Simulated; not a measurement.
LiAlO$_{2}$: single-point calculation

The run: single-point calculation of LiAlO$_{2}$ (R-3m, 4 atoms in the cell). Method and program: DFT PBE, scalar-relativistic, plane waves, PAW, no spin polarisation.

The structure derives from a Materials Project entry. It belongs to a series of runs on one base structure; here: input drawn at random. Figures and captions count atoms from 1; the log counts them from 0 in places.

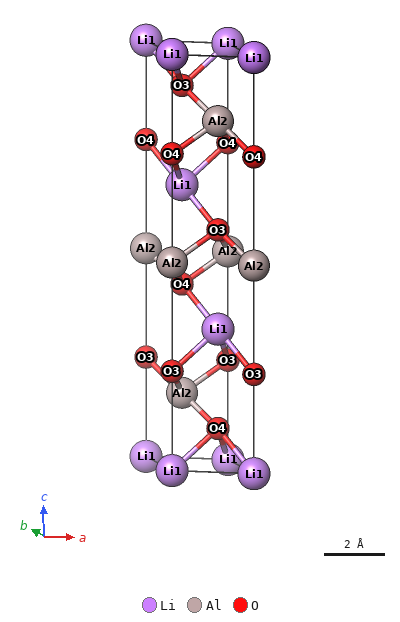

**Figure 1.** The structure as given in the input (ball-and-stick view of the cell 3 times as large as that of the calculation, set on its symmetry axes, seen slightly off an axis; atoms are numbered from 1 in the order of the input). Near neighbours in the crystal (not all of them lie inside the picture): Li has 6 O at 2.09 Å; Al has 6 O at 1.91 Å; O has 3 Al at 1.91 Å and 3 Li at 2.09 Å.

**Input file**
```yaml
crystal:
  lattice:
    - [1.3966158926, 0.8063365616, 4.7056699068]
    - [-1.3966158926, 0.8063365616, 4.7056699068]
    - [0.0, -1.6126731231, 4.7056699068]
  atoms:
    - { symbol: Li, position: [0.0, 0.0, 0.0] }
    - { symbol: Al, position: [0.5, 0.5, 0.5] }
    - { symbol: O, position: [0.23860672, 0.23860672, 0.23860672] }
    - { symbol: O, position: [0.76139328, 0.76139328, 0.76139328] }
basis:
  ecutwfc: 420
kpoints:
  mp_grid: { grid: [3, 3, 3] }
hamiltonian:
  xc: pbe
scf:
  occupations: { method: gaussian, width: 0.1 }
  mixing: { preconditioner: none }
  max_iter: 98
output:
  forces: true
  stress: true
  eigenvalues: true
```

Hardware: 1 thread of an x86-64 CPU, shared host.

Launch command:
```bash
dft run input.yaml --threads 1 --pin off --max-ram 1331MiB --backend cpu --events-out ev --progress --plain --runs-dir out
```

**What the program printed**
```
basis.fft_grid_basis auto: the FFT boxes are laid along the combinations [[1, 0, -1], [0, 1, -1], [0, 0, 1]] of the cell's own vectors, 2.793, 2.793 and 4.974 Å long. The dense box has 20×20×36 points. Along the cell's own vectors, as sized, it would have 36×36×36, 3.24 times as many. Of the 12 symmetry operations that the crystal satisfies within crystal.symmetry.tolerance (time reversal apart; of a slab, those that keep its plane) the dense box along the cell's own vectors carries 12, and the one as laid loses 8 of those. basis.fft_grid_basis: typed keeps the cell's own vectors: state it where this run's energies or levels are differenced outside the engine with another run's, or held beside a run that keeps those vectors.
Engine: dft, x86_64-unknown-linux-gnu
Pseudopotentials: kind: paw
Pseudopotential: Li, paw, valence charge 3, recommended cutoff 420 eV (normal), Li.paw
Pseudopotential: Al, paw, valence charge 3, recommended cutoff 420 eV (normal), Al.paw
Pseudopotential: O, paw, valence charge 6, recommended cutoff 420 eV (normal), O.paw
Functional definition: PBE
  parameter kappa = 0.804
  parameter beta = 0.06672455060314922
  exchange = pbe_x(kappa = kappa, mu = beta*pi^2/3)
  correlation = pbe_c(beta = beta)
Crystal: 4 atoms, lattice volume = 31.796 Å³
Basis set: ecut = 420 eV, 639 PW (Γ), FFT grids on a1−a3, a2−a3, a3, exchange–correlation on 40×40×72 points (8 copies of the dense FFT grid, shifted against one another)
Bands: 13, of which v1, the nominal top of the filled ones, is band 9 counted from 1 (8 counted from 0)
Symmetry: 12 space group operations
Space group: R-3m (ITA 166), of the structure as read, at distance tolerance 3.2e-5 Å
k-points: 6 of 27
Non-local potential: Li, projectors of the file, l = 0: 3, l = 1: 2, l = 2: 1
Non-local potential: Al, projectors of the file, l = 0: 2, l = 1: 2, l = 2: 1
Non-local potential: O, projectors of the file, l = 0: 2, l = 1: 2, l = 2: 1
PAW form: soft (Blöchl's): semilocal exchange-correlation on the pseudo side does not see the compensation charge
PAW one-centre angular grid: Li, 110 points (default); XC on 64 Gauss nodes
PAW one-centre angular grid: Al, 110 points (default); XC on 64 Gauss nodes
PAW one-centre angular grid: O, 110 points (default); XC on 64 Gauss nodes
Initial density: superposition of atomic densities (neutral atoms: chi_scale 0, normalization atom), corrected by the library's trained network
Initial wavefunctions: pseudopotential atomic-orbital guess
Functional: x = pbe(κ = 0.804, μ = 0.2195149727645171), c = pbe(β = 0.06672455060314922)
SCF iter   1: F=—  HF=-1882.783983 eV  |F-HF|=—  |Δ(HF+E_count)|=         —  Δρ=2.86e-3  dr2=2.01e-3  ethr=1.77e-3  ⟨swp⟩=5.3  Hψ=474  notcnv=0
SCF iter   2: F=—  HF=-1882.783861 eV  |F-HF|=—  |Δ(HF+E_count)|=   1.22e-4  Δρ=1.44e-3  dr2=3.03e-4  ethr=1.12e-5  ⟨swp⟩=2.5  Hψ=164  notcnv=0
SCF iter   3: F=—  HF=-1882.783894 eV  |F-HF|=—  |Δ(HF+E_count)|=   3.34e-5  Δρ=6.13e-4  dr2=5.06e-5  ethr=1.68e-6  ⟨swp⟩=2.0  Hψ=109  notcnv=0
SCF iter   4: F=—  HF=-1882.783887 eV  |F-HF|=—  |Δ(HF+E_count)|=   7.33e-6  Δρ=1.41e-4  dr2=4.12e-6  ethr=2.81e-7  ⟨swp⟩=2.0  Hψ=120  notcnv=0
iter 5 did not close the SCF: its close was put off for the readings that it lacked (scf_convergence_deferred on its scf_iter line)
SCF iter   5: F=-1882.783889 eV  HF=-1882.783889 eV  |F-HF|=1.17e-7  |Δ(HF+E_count)|=   2.13e-6  Δρ=2.19e-5  dr2=7.20e-8  ethr=2.29e-8  ⟨swp⟩=2.0  Hψ=108  notcnv=0
SCF iter   6: F=-1882.783889 eV  HF=-1882.783889 eV  |F-HF|=2.40e-9  |Δ(HF+E_count)|=   1.32e-7  Δρ=2.70e-6  dr2=1.10e-9  ethr=4.00e-10  ⟨swp⟩=2.8  Hψ=330  notcnv=0
SCF 1 converged in 6 iterations: F = -1882.783889 eV  dr2 = 1.10e-9
  greatest PAW one-centre occupation: 1.000 electrons in one spin orbital (limit 2), on the Li atom at site 0 (counted from 0), in its partial waves of l = 0
```

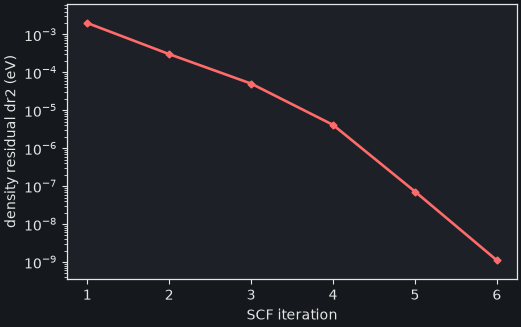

**Figure 2.** Convergence of the self-consistent field: density residual dr2 against the SCF iteration. The residual falls at every step.

```
SCF converged after 6 iterations
Free energy (F): -1882.783889 eV
Harris-Foulkes:  -1882.783889 eV  (|F-HF|=2.40e-9)
Internal energy: -1882.783889 eV  (E = F + TS)
E sigma→0 (E₀):  -1882.783889 eV
Fermi energy:    9.885442 eV
--- Per-component energies (eV) ---
  E_band       = -62.734108
  E_kinetic    = 409.208555
  E_local      = -744.953785  (includes V_loc(G=0)·N_el)
  E_nonlocal   = 72.088230
  E_hartree    = 263.960476
  E_xc         = -202.968268
  E_vxc        = -237.735596  (∫ρ·V_xc dr)
  E_paw        = -805.852676  (= ΣΔE_a)
  E_vpaw       = -89.267477  (= ΣTr[D̂ρ^β])
  E_aug_tail   = 0.005055  (compensation charges beyond the density's cutoff)
  E_ewald      = -874.271478
  E_smearing   = -0.000000  (= −TS)
  E_closure    = 0.000000  (closes the sum)
  Σ components = -1882.783889   (vs F -1882.783889, Δ=0.00e0)
--- Forces (eV/Å), atoms counted from 1 ---
  atom   1  Li     0.00000000     0.00000000     0.00000000
  atom   2  Al    -0.00000000     0.00000000     0.00000000
  atom   3  O     -0.00000000     0.00000000     0.22143832
  atom   4  O      0.00000000    -0.00000000    -0.22143832
  max |Σ_I F_I| component: 1.50e-30 eV/Å
--- Stress (GPa, compression-positive) ---
        8.402567       0.000000      -0.000000
        0.000000       8.402567      -0.000000
       -0.000000      -0.000000       5.882074
  P = ⅓ Tr σ = 7.5624 GPa (75.624 kbar)
--- Band table (eV; the first three rows and the last of 6) ---
  k-point 0: bands = ["-36.0465", "-12.0538", "-9.9483", "1.7110", "5.6841", "5.6841", "6.4892", "6.5263", "6.5263", "13.2436", "15.0460", "20.8981", "22.1296"]
  k-point 1: bands = ["-36.0169", "-10.8092", "-9.5550", "1.8786", "2.4685", "3.8106", "4.9196", "5.8370", "5.9369", "16.0964", "17.4302", "19.1593", "19.8233"]
  k-point 2: bands = ["-36.0169", "-10.8086", "-9.5497", "1.8500", "1.9393", "4.3734", "4.7583", "6.0437", "6.3053", "15.0693", "17.1633", "19.0474", "20.3326"]
  k-point 5: bands = ["-36.0169", "-10.7210", "-9.6761", "1.7099", "2.4097", "4.6177", "4.8271", "5.5865", "5.9529", "16.2265", "17.0829", "18.3785", "19.4383"]
```

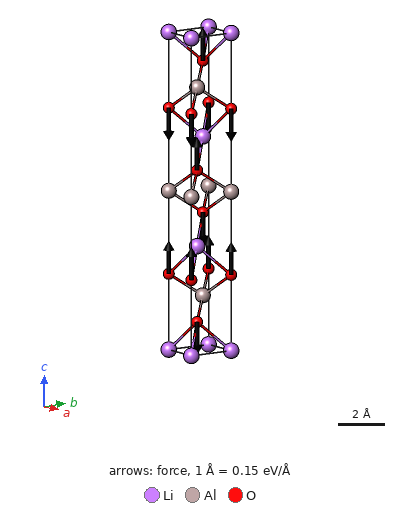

**Figure 3.** Forces on the atoms as black arrows (ball-and-stick view of the cell 3 times as large as that of the calculation, set on its symmetry axes, seen slightly off an axis). The largest act on O3, O4 (0.22 eV/Å). Atoms are counted from 1 in the order of the input and aren't labelled in the picture. 

**Key numbers**

- outcome: converged
- space group (tolerance 0.01 Å): R-3m (166)
- electrons treated: 18
- free energy: −1882.7839 eV
- Fermi energy: 9.885 eV
- gap on the k-point mesh: 6.72 eV
- pressure: 7.56 GPa
- largest force (length of the vector): 0.221 eV/Å
- wall time: 1.8 s
- peak memory: 0.27 GiB

**Notes**

The k-point mesh is coarse (a preliminary or cheap run), so energies and forces are approximate.
